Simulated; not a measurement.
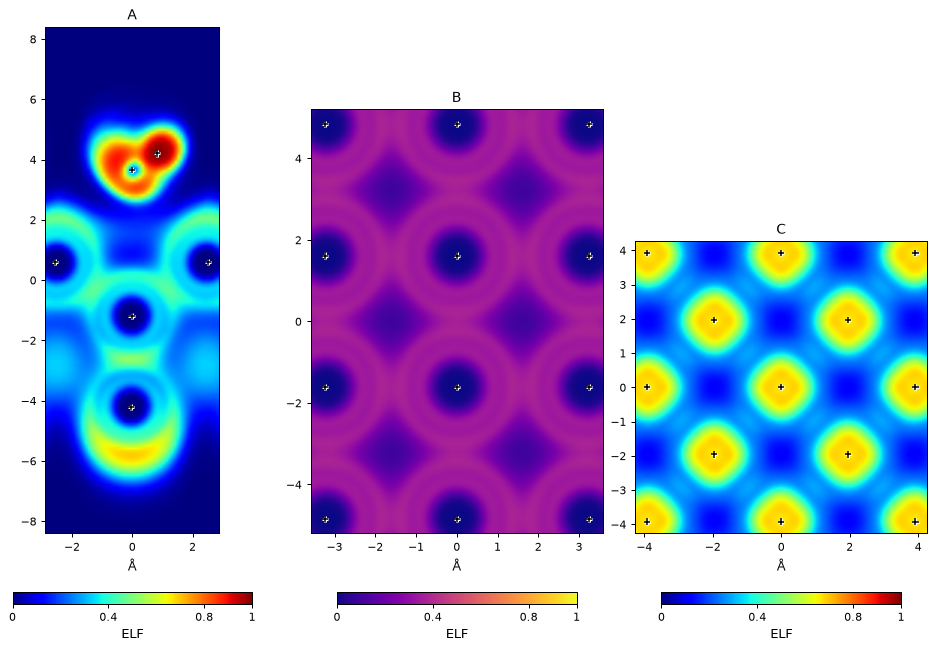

The electron localisation function of 3 systems, each on a plane through atoms (crosses mark nuclei in the plane).

Computed with an electronic-structure code, DFT PBEsol, scalar-relativistic, plane waves, PAW.

System 1: Sn5HO (slab), the (100) plane of the calculation cell, a cut from vacuum to vacuum. Relaxed with some atoms held in place (force components of up to 0.3 eV/Å remain on those); computed without spin polarisation.

System 2: Sn, the (001) plane of the conventional cell. Space group I4/mmm.

System 3: Pt, the (100) plane of the conventional cell. Space group Fm-3m.

### Which map belongs to which system?

Panel A is system 1, Sn5HO: the plane holds Sn, O and H. O–H (0.98 Å): the ELF climbs to about 1 towards the hydrogen, as it does in any bond to H; a covalent bond by its length. Panel B is system 2, Sn: the plane holds Sn. Sn–Sn (3.23 Å): the ELF is about 0.35 at the midpoint. Panel C is system 3, Pt: the plane holds Pt. Pt–Pt (2.77 Å): the ELF is about 0.30 at the midpoint (no localised pair shows between them).

Wall-clock times: PBEsol cell relaxation (2 runs), 9.9 to 20 s each on one thread; PBEsol relaxation (7 atoms), 5.9 min on 2 threads. They ran on various Arm Neoverse and Intel Xeon processors. Each time covers all that its run computed. The hosts were shared, and the program was a development build.
